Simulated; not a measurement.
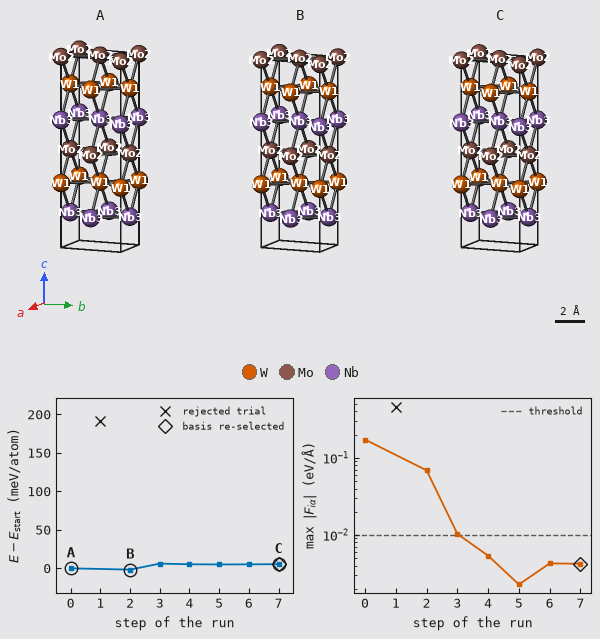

Frames of a relaxation of a crystal of NbMoW (set up in Fmm2), marked on the history of the run. A ball-and-stick model of the conventional cell (4 times the calculation's cell), seen slightly off an axis. Lengths and directions refer to the drawn axes.

The run lets cell and atoms move.

All numbers below come from an electronic-structure code, Kohn-Sham DFT of a periodic cell, PBEsol, built-in PAW.

The input:
```yaml
crystal:
  lattice:
    - [0.0, 2.27316204, 6.80817098]
    - [1.60428321, 0.0, 6.80817098]
    - [1.60428321, 2.27316204, 0.0]
  atoms:
    - { symbol: W, position: [0.66307042, 0.66307042, 0.33692958] }
    - { symbol: Mo, position: [0.00325105, 0.00325105, 0.99674895] }
    - { symbol: Nb, position: [0.33367754, 0.33367754, 0.66632246] }
hamiltonian:
  xc: pbesol
  pseudopotentials: { kind: paw }
kpoints:
  mp_grid: { grid: [10, 10, 10] }
scf:
  occupations: { method: fermi_dirac, width: 0.05 }
output:
  forces: true
  stress: true
  eigenvalues: true
relax:
  f_tol: 0.01
  max_steps: 40
  cell: { stress_tol: 0.05, p_target: 10.0 }
```

Command:
```bash
dft run input.yaml --threads 2 --pin off --max-ram 5632MiB --backend cpu --events-out ev --progress --plain --runs-dir out
```

> Describe the path.

The largest move relative to the cell is that of Mo2, 0.017 Å along +c. By element the largest moves are Mo 0.017 Å, W 0.014 Å, Nb 0.002 Å. Cell: a 3.209 → 3.139 Å (−2.2 %), b 4.546 → 4.447 Å (−2.2 %), c 13.616 → 13.330 Å (−2.1 %). Volume −6.3 %. Near-neighbour distances that change, for instance: Mo2–Nb3 3.240 → 3.157 Å, W1–Nb3 3.250 → 3.172 Å, Mo2–Nb3 (another image) 2.812 → 2.736 Å, W1–W1 3.209 → 3.139 Å. The space group stays Fmm2 (No. 42). After 5 accepted moves (7 points after the start) the energy has risen by 5.4 meV per atom. With the target pressure of 10 GPa, the enthalpy E + pV changes by −60.0 meV per atom. The largest force component goes from 0.17 to 0.0042 eV/Å. The pressure goes from −7.09 to 9.98 GPa. The line search rejected the trial step at point 1 of the run, counted from 0. At 1 point the geometry stayed and the basis and grid were re-selected for the new cell (energy shift of 0.2 meV per atom at most each time). The run took 75 s on 2 threads of Intel(R) Xeon(R) Platinum 8259CL CPU @ 2.50GHz (Skylake/Cascade Lake), on a shared host, peak memory 0.61 GiB. Energy changes below include the shifts from bases selected anew. From step 0 to 2: volume −5.6 %, energy −1.7 meV per atom. From step 2 to 7: volume −0.8 %, energy +7.1 meV per atom.
